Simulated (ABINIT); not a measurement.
Single-point calculation, with input and output: TaN

System: TaN (Fm-3m, 2 atoms in the cell).
Method: Kohn-Sham DFT of a periodic cell, r2SCAN, JTH PAW PBE v2.0, no spin polarisation (ABINIT 10.8.3).

The structure derives from a Materials Project entry.

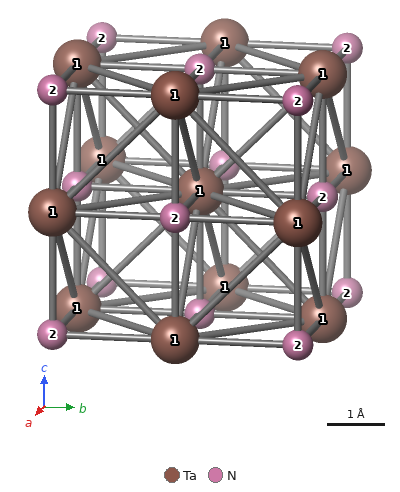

Figure 1. The structure as given in the input (ball-and-stick view of the cell 4 times as large as that of the calculation, set on its symmetry axes, seen slightly off an axis; atoms are numbered from 1 in the order of the input).

Input file:
```
# Pseudopotentials
pp_dirpath "./"
pseudos "Ta.GGA_PBE-JTH.xml, N.GGA_PBE-JTH.xml"

# Structure
acell 3*1.0 Angstrom
rprim
     0.0000000000     2.2113230000     2.2113230000
     2.2113230000     0.0000000000     2.2113230000
     2.2113230000     2.2113230000     0.0000000000
ntypat 2
znucl 73 7
natom 2
typat 1 2
xred
     0.5000000000     0.5000000000     0.5000000000
     0.0000000000     0.0000000000     0.0000000000

# Plane-wave basis
ecut 30.0
pawecutdg 52.0

# k points
kptopt 1
ngkpt 8 8 8
nshiftk 1
shiftk 0.0 0.0 0.0

# Exchange and correlation
ixc -497498
usekden 1
pawxcdev 0

# Bands and occupations
nband 13
occopt 3
tsmear 0.05 eV

# SCF cycle
nstep 100
tolvrs 1.0e-7

# Output
iomode 3
prtwf 0
prtden 0
prteig 0
prtebands 0
```

Run on 1 thread of Arm Neoverse V2, 24 GiB of memory available, shared host.

Command:
```bash
abinit run.abi > log 2>&1
```

Log:
```
.Version 10.8.3 of ABINIT
 Symmetries : space group Fm -3 m (#225); Bravais cF (face-center cubic)
================================================================================
 Values of the parameters that define the memory need of the present run
     intxc =       0    ionmov =       0      iscf =      17    lmnmax =      18
     lnmax =       6     mgfft =      30  mpssoang =       3    mqgrid =    3001
     natom =       2  nloc_mem =       2    nspden =       1   nspinor =       1
    nsppol =       1      nsym =      48    n1xccc =       1    ntypat =       2
    occopt =       3   xclevel =       2
       mpw =        1159          nfft =       27000          nkpt =          29
 PAW method is used; the additional fine FFT grid is defined by:
   mgfftf=        40    nfftf =     64000
================================================================================
================================================================================

--------------------------------------------------------------------------------
------------- Echo of variables that govern the present computation ------------
--------------------------------------------------------------------------------
 -outvars: echo values of preprocessed input variables --------
            acell      1.8897261259E+00  1.8897261259E+00  1.8897261259E+00 Bohr
              amu      1.80947900E+02  1.40067400E+01
             ecut      3.00000000E+01 Hartree
              ixc     -497498
         kptrlatt        8    0    0      0    8    0      0    0    8
          kptrlen      4.72776668E+01
            natom           2
            nband          13
            ngfft          30      30      30
          ngfftdg          40      40      40
             nkpt          29
            nstep         100
             nsym          48
           ntypat           2
           occopt           3
        pawecutdg      5.20000000E+01 Hartree
         pawxcdev           0
           prtden           0
        prtebands           0
           prteig           0
          prtkden           1
            prtwf           0
            rprim      0.0000000000E+00  2.2113230000E+00  2.2113230000E+00
                       2.2113230000E+00  0.0000000000E+00  2.2113230000E+00
                       2.2113230000E+00  2.2113230000E+00  0.0000000000E+00
          spgroup         225
           tolvrs      1.00000000E-07
           tsmear      1.83746611E-03 Hartree
            typat      1  2
          usekden           1
           useylm           1
           xangst      2.2113230000E+00  2.2113230000E+00  2.2113230000E+00
                       0.0000000000E+00  0.0000000000E+00  0.0000000000E+00
            xcart      4.1787948459E+00  4.1787948459E+00  4.1787948459E+00
                       0.0000000000E+00  0.0000000000E+00  0.0000000000E+00
             xred      5.0000000000E-01  5.0000000000E-01  5.0000000000E-01
                       0.0000000000E+00  0.0000000000E+00  0.0000000000E+00
            znucl       73.00000    7.00000

================================================================================

 chkinp: Checking input parameters for consistency.

================================================================================
== DATASET  1 ==================================================================

--- !DatasetInfo
iteration_state: {dtset: 1, }
dimensions: {natom: 2, nkpt: 29, mband: 13, nsppol: 1, nspinor: 1, nspden: 1, mpw: 1159, }
cutoff_energies: {ecut:  30.0, pawecutdg:  52.0, }
electrons: {nelect:   1.80000000E+01, charge:   0.00000000E+00, occopt:   3.00000000E+00, tsmear:   1.83746611E-03, }
meta: {optdriver: 0, ionmov: 0, optcell: 0, iscf: 17, paral_kgb: 0, }
...

 Real(R)+Recip(G) space primitive vectors, cartesian coordinates (Bohr,Bohr^-1):
 R(1)=  0.0000000  4.1787948  4.1787948  G(1)= -0.1196517  0.1196517  0.1196517
 R(2)=  4.1787948  0.0000000  4.1787948  G(2)=  0.1196517 -0.1196517  0.1196517
 R(3)=  4.1787948  4.1787948  0.0000000  G(3)=  0.1196517  0.1196517 -0.1196517
 Unit cell volume ucvol=  1.4594296E+02 bohr^3
 Angles (23,13,12)=  6.00000000E+01  6.00000000E+01  6.00000000E+01 degrees

 Coarse grid specifications (used for wave-functions):

 getcut: wavevector=  0.0000  0.0000  0.0000  ngfft=  30  30  30
         ecut(hartree)=     30.000   => boxcut(ratio)=   2.06116

 Fine grid specifications (used for densities):

 getcut: wavevector=  0.0000  0.0000  0.0000  ngfft=  40  40  40
         ecut(hartree)=     52.000   => boxcut(ratio)=   2.08510

--- Pseudopotential description ------------------------------------------------
- pspini: atom type   1  psp file is ./Ta.GGA_PBE-JTH.xml
 Pseudopotential format is: paw10
 basis_size (lnmax)=  6 (lmn_size= 18), orbitals=   0   0   1   1   2   2
 Spheres core radius: rc_sph= 2.41973345
 Shapefunction is SIN type: shapef(r)=[sin(pi*r/rshp)/(pi*r/rshp)]**2
 Radius for shape functions =  2.11065461
 Compensation charge density is not taken into account in XC energy/potential

- pspini: atom type   2  psp file is ./N.GGA_PBE-JTH.xml
 Pseudopotential format is: paw10
 basis_size (lnmax)=  4 (lmn_size=  8), orbitals=   0   0   1   1
 Spheres core radius: rc_sph= 1.20497474
 Shapefunction is SIN type: shapef(r)=[sin(pi*r/rshp)/(pi*r/rshp)]**2
 Radius for shape functions =  1.00243812
 Compensation charge density is not taken into account in XC energy/potential

   1.44004365E+03                                ecore*ucvol(ha*bohr**3)
--------------------------------------------------------------------------------

================================================================================

--- !BeginCycle
iteration_state: {dtset: 1, }
solver: {iscf: 17, nstep: 100, nline: 4, wfoptalg: 10, }
tolerances: {tolvrs: 1.00E-07, }
...

     iter   Etot(hartree)      deltaE(h)  residm     nres2
 ETOT  1  -22.892787492357    -2.289E+01 2.745E+01 2.292E+01
 ETOT  2  -27.316056095261    -4.423E+00 2.683E-01 1.416E+02
 ETOT  3  -27.137896970097     1.782E-01 1.038E-01 5.144E+01
 ETOT  4  -27.064711216406     7.319E-02 1.379E-02 4.520E+00
 ETOT  5  -27.072023763827    -7.313E-03 8.678E-03 5.827E+00
 ETOT  6  -27.060539241550     1.148E-02 1.868E-01 8.110E-01
 ETOT  7  -27.063246286401    -2.707E-03 2.655E-02 1.081E+00
 ETOT  8  -27.061280603116     1.966E-03 4.222E-03 3.701E-01
 ETOT  9  -27.063296200026    -2.016E-03 6.204E-04 2.803E+00
 ETOT 10  -27.063670082144    -3.739E-04 3.006E-04 3.006E+00
 ETOT 11  -27.062791507430     8.786E-04 3.732E-04 2.174E+00
 ETOT 12  -27.062825151518    -3.364E-05 1.537E-04 2.164E+00
 ETOT 13  -27.062642862817     1.823E-04 2.052E-04 1.996E+00
 ETOT 14  -27.062635797818     7.065E-06 7.777E-05 1.974E+00
 ETOT 15  -27.060711277327     1.925E-03 2.083E-04 2.152E-02
 ETOT 16  -27.060787742897    -7.647E-05 4.732E-05 2.741E-02
 ETOT 17  -27.060781468443     6.274E-06 2.774E-05 3.217E-03
 ETOT 18  -27.060782123669    -6.552E-07 2.632E-05 4.850E-04
 ETOT 19  -27.060782086492     3.718E-08 1.311E-05 3.312E-05
 ETOT 20  -27.060782078654     7.838E-09 9.110E-06 1.058E-05
 ETOT 21  -27.060782079696    -1.042E-09 8.913E-06 3.697E-08

 At SCF step   21       nres2   =  3.70E-08 < tolvrs=  1.00E-07 =>converged.

Result for kinetic energy density :

--------------------------------------------------------------------------------
 Total kinetic energy density [Ha/Bohr^3]
)     Maximum=    2.6981E+00  at reduced coord.    0.0000    0.0000    0.0000
)     Minimum=    1.0792E-02  at reduced coord.    0.2500    0.2500    0.2500
   Integrated=    1.2028E+01
--------------------------------------------------------------------------------

 Cartesian components of stress tensor (hartree/bohr^3)
  sigma(1 1)=  1.12726034E-04  sigma(3 2)=  0.00000000E+00
  sigma(2 2)=  1.12726034E-04  sigma(3 1)=  0.00000000E+00
  sigma(3 3)=  1.12726034E-04  sigma(2 1)=  0.00000000E+00

--- !ResultsGS
iteration_state: {dtset: 1, }
comment   : Summary of ground state results
lattice_vectors:
- [  0.0000000,   4.1787948,   4.1787948, ]
- [  4.1787948,   0.0000000,   4.1787948, ]
- [  4.1787948,   4.1787948,   0.0000000, ]
lattice_lengths: [   5.90971,    5.90971,    5.90971, ]
lattice_angles: [ 60.000,  60.000,  60.000, ] # degrees, (23, 13, 12)
lattice_volume:   1.4594296E+02
convergence: {deltae: -1.042E-09, res2:  3.697E-08, residm:  8.913E-06, diffor: null, }
etotal    :  -2.70607821E+01
entropy   :   0.00000000E+00
fermie    :   2.29373097E-01
cartesian_stress_tensor: # hartree/bohr^3
- [  1.12726034E-04,   0.00000000E+00,   0.00000000E+00, ]
- [  0.00000000E+00,   1.12726034E-04,   0.00000000E+00, ]
- [  0.00000000E+00,   0.00000000E+00,   1.12726034E-04, ]
pressure_GPa:  -3.3165E+00
xred      :
- [  5.0000E-01,   5.0000E-01,   5.0000E-01, Ta]
- [  0.0000E+00,   0.0000E+00,   0.0000E+00,  N]
cartesian_forces: # hartree/bohr
- [ -0.00000000E+00,  -0.00000000E+00,  -0.00000000E+00, ]
- [ -0.00000000E+00,  -0.00000000E+00,  -0.00000000E+00, ]
force_length_stats: {min:   0.00000000E+00, max:   0.00000000E+00, mean:   0.00000000E+00, }
...

 Integrated electronic density in atomic spheres:
 ------------------------------------------------
 Atom  Sphere_radius  Integrated_density
    1        2.41973         10.69802849
    2        1.20497          2.54714290

================================================================================

 ----iterations are completed or convergence reached----

 Mean square residual over all n,k,spin=   49.322E-09; max=  89.133E-07
 reduced coordinates (array xred) for    2 atoms
       0.500000000000      0.500000000000      0.500000000000
       0.000000000000      0.000000000000      0.000000000000
 rms dE/dt=  0.0000E+00; max dE/dt=  0.0000E+00; dE/dt below (all hartree)
    1       0.000000000000      0.000000000000      0.000000000000
    2       0.000000000000      0.000000000000      0.000000000000

 cartesian coordinates (angstrom) at end:
    1      2.21132300000000     2.21132300000000     2.21132300000000
    2      0.00000000000000     0.00000000000000     0.00000000000000

 cartesian forces (hartree/bohr) at end:
    1     -0.00000000000000    -0.00000000000000    -0.00000000000000
    2     -0.00000000000000    -0.00000000000000    -0.00000000000000
 frms,max,avg= 0.0000000E+00 0.0000000E+00   0.000E+00  0.000E+00  0.000E+00 h/b

 cartesian forces (eV/Angstrom) at end:
    1     -0.00000000000000    -0.00000000000000    -0.00000000000000
    2     -0.00000000000000    -0.00000000000000    -0.00000000000000
 frms,max,avg= 0.0000000E+00 0.0000000E+00   0.000E+00  0.000E+00  0.000E+00 e/A
 length scales=  1.889726125908  1.889726125908  1.889726125908 bohr
              =  1.000000000000  1.000000000000  1.000000000000 angstroms
 Fermi (or HOMO) energy (hartree) =   0.22937   Average Vxc (hartree)=  -0.51266
 Eigenvalues (hartree) for nkpt=  29  k points:
 kpt#   1, nband= 13, wtk=  0.00195, kpt=  0.0000  0.0000  0.0000 (reduced coord)
  -2.40601   -1.13890   -1.13890   -1.13890   -0.50179    0.07664    0.07664    0.07664
   0.14954    0.14954    0.14954    0.23259    0.23259
      occupation numbers for kpt#   1
   2.00000    2.00000    2.00000    2.00000    2.00000    2.00000    2.00000    2.00000
   2.00000    2.00000    2.00000    0.29596    0.29596
 prteigrs : prtvol=0 or 1, do not print more k-points.

--- !EnergyTerms
iteration_state     : {dtset: 1, }
comment             : Components of total free energy in Hartree
kinetic             :  1.20280773645807E+01
hartree             :  8.19351944373350E+00
xc                  : -1.02671712892973E+01
Ewald energy        : -6.16881514544083E+01
psp_core            :  9.86716770776381E+00
local_psp           : -1.14190602227732E+01
PAW spherical_terms :  2.62250882331196E+01
internal            : -2.70605302172812E+01
'-kT*entropy'       : -2.35719906803593E-04
total_energy        : -2.70607659371880E+01
total_energy_eV     : -7.36360954028909E+02
...

--- !EnergyTermsDC
iteration_state     : {dtset: 1, }
comment             : '"Double-counting" decomposition of free energy'
band_energy         : -1.25117844216120E+01
Ewald energy        : -6.16881514544083E+01
psp_core            :  9.86716770776381E+00
xc_dc               : -1.10657963226513E+01
PAW spherical_terms :  4.83380181311182E+01
internal            : -2.70605463597896E+01
'-kT*entropy'       : -2.35719906803593E-04
total_energy_dc     : -2.70607820796964E+01
total_energy_dc_eV  : -7.36361393288940E+02
...

--- !EnergyTermsWithPAWCore
iteration_state     : {dtset: 1, }
comment             : 'Components of total free energy, including PAW core contributions'
Total energy        : -1.56602389801903E+04
Total energy DC     : -1.56602389963328E+04
Total energy (eV)   : -4.26136811594325E+05
Total energy DC (eV): -4.26136812033585E+05
...

 Cartesian components of stress tensor (hartree/bohr^3)
  sigma(1 1)=  1.12726034E-04  sigma(3 2)=  0.00000000E+00
  sigma(2 2)=  1.12726034E-04  sigma(3 1)=  0.00000000E+00
  sigma(3 3)=  1.12726034E-04  sigma(2 1)=  0.00000000E+00

-Cartesian components of stress tensor (GPa)         [Pressure= -3.3165E+00 GPa]
- sigma(1 1)=  3.31651442E+00  sigma(3 2)=  0.00000000E+00
- sigma(2 2)=  3.31651442E+00  sigma(3 1)=  0.00000000E+00
- sigma(3 3)=  3.31651442E+00  sigma(2 1)=  0.00000000E+00

== END DATASET(S) ==============================================================
================================================================================

 -outvars: echo values of variables after computation  --------
            acell      1.8897261259E+00  1.8897261259E+00  1.8897261259E+00 Bohr
           etotal     -2.7060782080E+01
            fcart     -0.0000000000E+00 -0.0000000000E+00 -0.0000000000E+00
                      -0.0000000000E+00 -0.0000000000E+00 -0.0000000000E+00
            rprim      0.0000000000E+00  2.2113230000E+00  2.2113230000E+00
                       2.2113230000E+00  0.0000000000E+00  2.2113230000E+00
                       2.2113230000E+00  2.2113230000E+00  0.0000000000E+00
           strten      1.1272603378E-04  1.1272603378E-04  1.1272603378E-04
                       0.0000000000E+00  0.0000000000E+00  0.0000000000E+00
           xangst      2.2113230000E+00  2.2113230000E+00  2.2113230000E+00
                       0.0000000000E+00  0.0000000000E+00  0.0000000000E+00
             xred      5.0000000000E-01  5.0000000000E-01  5.0000000000E-01
                       0.0000000000E+00  0.0000000000E+00  0.0000000000E+00
 Calculation completed.
```

Key numbers:

| quantity | value |
| --- | --- |
| outcome | converged |
| space group (tolerance 0.01 Å) | Fm-3m (225) |
| electrons treated | 18 |
| free energy | −736.3614 eV |
| Fermi energy | 6.242 eV |
| gap on the k-point mesh | none (metallic) |
| pressure | −3.32 GPa |
| largest force (length of the vector) | under 0.001 eV/Å |
| wall time | 83 s |
| peak memory | 0.13 GiB |

Spin–orbit coupling is left out, which matters for Ta.
